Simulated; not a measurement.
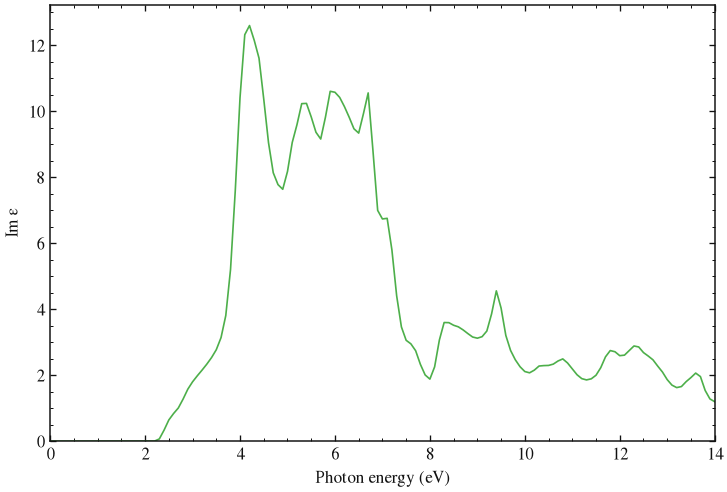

Imaginary part of the dielectric function from interband transitions, 12×12×12 mesh, 0.1 eV broadening.

This input was run:

```
crystal:
  lattice:
    - [4.1412871245, 0.0, 0.0]
    - [0.0, 4.1412871245, 0.0]
    - [0.0, 0.0, 4.1412871245]
  atoms:
    - { symbol: Zr, position: [0.0, 0.0, 0.0] }
    - { symbol: Pb, position: [0.5, 0.5, 0.5] }
    - { symbol: O, position: [0.5, 0.0, 0.0] }
    - { symbol: O, position: [0.0, 0.0, 0.5] }
    - { symbol: O, position: [0.0, 0.5, 0.0] }
basis:
  ecutwfc: 420
kpoints:
  mp_grid: { grid: [6, 6, 6] }
hamiltonian:
  xc: pbesol
scf:
  occupations: { method: gaussian, width: 0.01 }
  n_extra_bands: 20
output:
  eigenvalues: true
  optics: { e_range: [0, 14], sigma: 0.1, nscf_kmesh: { grid: [12, 12, 12] } }
checkpoint:
  read: start.run
  write: ck
  compress: false
  write_wavefunctions: false
  write_every: 100000
```

Launched with:
```bash
dft run input.yaml --threads 1 --pin off --max-ram 3072MiB --backend cpu --events-out ev --progress --plain --runs-dir out
```

Q: Where does absorption set in?

A: The smallest direct gap is 2.36 eV; Im ε reaches a twentieth of its peak at about 2.5 eV.

Q: Where are the main peaks of Im ε?

A: The most prominent peaks of Im ε lie at 4.2 eV (13), 5.9 eV (11) and 9.4 eV (4.6).

Q: Is the response isotropic?

A: All three diagonal components agree, so the response is isotropic.

Independent particles: no excitons or local fields. Spin-orbit coupling is left out, which matters for Pb.

Timing: the PBEsol single point behind this (5 atoms in its input) took 2.6 min (wall time) on one thread of AMD EPYC 7571, with a peak memory of 1.3 GiB. The host was shared, so the time is rough. The program was a development build.
